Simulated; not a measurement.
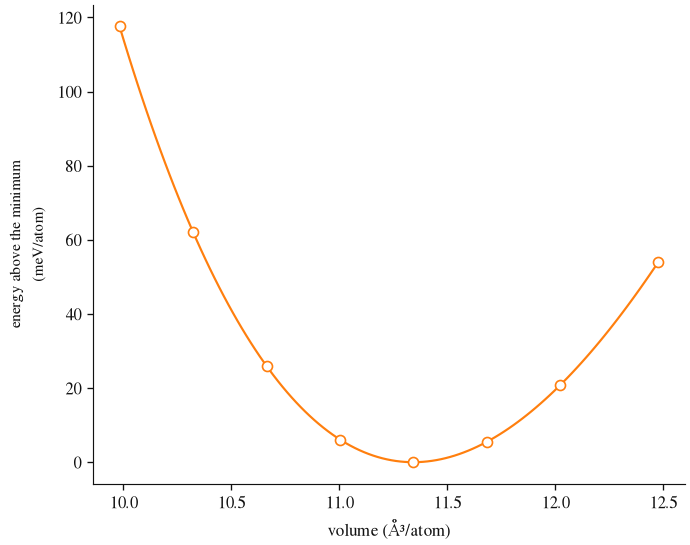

The plot gives the computed energy above the minimum against volume.

Calculation: third-order Birch-Murnaghan fit to density functional energies at scaled volumes of the given relaxed cell, shape and atoms relaxed at each volume (as far as symmetry leaves them free); energies count from the fitted minimum; plane waves with PAW datasets, Γ-centred k mesh. Level: PBE, collinear spin.

For which of these solids was it computed?
A. HfV₂, Fd-3m (No. 227)
B. AlNi₃, Pm-3m (No. 221)
C. VN, Fm-3m (No. 225)

B, AlNi₃: energy above the minimum from 0.0 meV/atom to 117.6 meV/atom, V0 11.34 Å³/atom, B0 182 GPa. The others give: HfV₂, energy above the minimum from 0.0 meV/atom to 127.3 meV/atom, V0 16.31 Å³/atom, B0 144 GPa; VN, energy above the minimum from 0.0 meV/atom to 153.8 meV/atom, V0 8.718 Å³/atom, B0 315 GPa.

For HfV₂, limits of the calculation: no spin polarisation, a magnetic state may lie lower; starting moments lost.

For VN, limits of the calculation: another magnetic order may lie lower; starting moments lost.

Wall-clock times with 2 to 6 atoms in the input, where recorded: PBE single point (21 runs), 3.4 to 35 s each; PBE cell relaxation (3 runs), 34 s to 4.3 min each. They ran on one thread of Arm Neoverse V1. This isn't a like-for-like benchmark. The hosts were shared, so the times are rough. The program was a development build.
